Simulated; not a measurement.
System: substitution (removed As, added Se) in AlAs.

Structure:
```xyz
4
Lattice="4.0417 0.0000 0.0000 -2.0208 3.5002 0.0000 0.0000 0.0000 6.6412" Properties=species:S:1:pos:R:3 pbc="T T T"
Al    0.0000    2.3335    0.0046
Al    2.0209    1.1667    3.3252
As    0.0000    2.3335    2.4924
As    2.0209    1.1667    5.8130
```

How it was computed, with an electronic-structure code: charge states of a point defect in a periodic supercell, each relaxed, energies over the elements' standard states with the Fermi level at the host's valence band top, point-charge and potential alignment terms added, no band filling term, levels over that top; plane waves with PAW datasets; energies extrapolated to zero smearing. Level: PBE, allowed.

```
                   setting                                                        value
   host atoms in supercell                                                           16
               wave cutoff                                                       420 eV
                    k mesh                                                        3×3×3
               occupations                                                     Gaussian
            smearing width                                                      0.01 eV
                   k shift                                       (0, 0, 0) (mesh steps)
        start displacement                                                          0 Å
               defect kind                                                 substitution
           removed element                                                           As
             added element                                                           Se
              defect place  (0.3333, 0.6667, 0.3753) (fraction of the host cell vector)
                  host gap                                                     1.695 eV
static dielectric xx yy zz                                        (11.25, 11.25, 12.03)
```

Describe the result: the formation energy of each charge state against the Fermi level.

The stable charge changes at 1.36 eV (+1/0) above the valence band top. Of the charges run, the lowest is +1 at the valence band top, +1 at mid-gap and 0 at the conduction band bottom, 1.70 eV higher. With the Fermi level at mid-gap the formation energy is 0.0 eV against the elements' standard states.

```csv
charge,formation energy with the Fermi level at the valence band top (eV)
+1,-0.85
0,0.51
-1,2.44
```

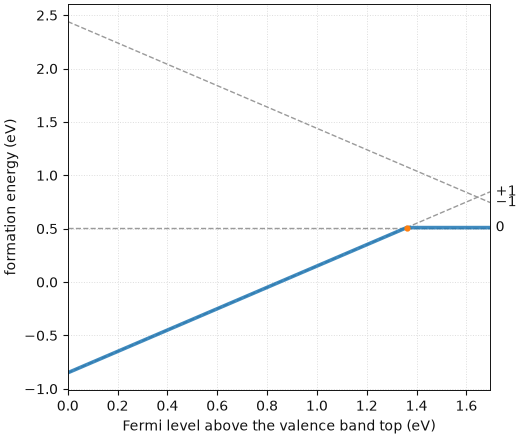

The thick line follows the lowest charge state; the axis spans the host's computed gap.

Caveats: charged cell in a neutralising background; coarse k mesh; fractional moment from partly filled bands; narrow smearing for a metal; odd k mesh can miss points on the zone edge; potential alignment in doubt; small supercell; starting moments lost; symmetry that the supercell leaves at the site kept.

Wall time of the runs with 16 atoms in the input: PBE single point, 2 s; PBE relaxation (3 runs), 5.8 to 24 s each. They ran on 4 threads of AMD EPYC 9R45 (Zen 5). Launch command: `dft run input.yaml --threads 4 --pin off --max-ram 8192MiB --backend cpu --events-out ev --progress --plain --runs-dir out`. This isn't a like-for-like benchmark. The machines were shared, so the times are rough. The program was a development build.
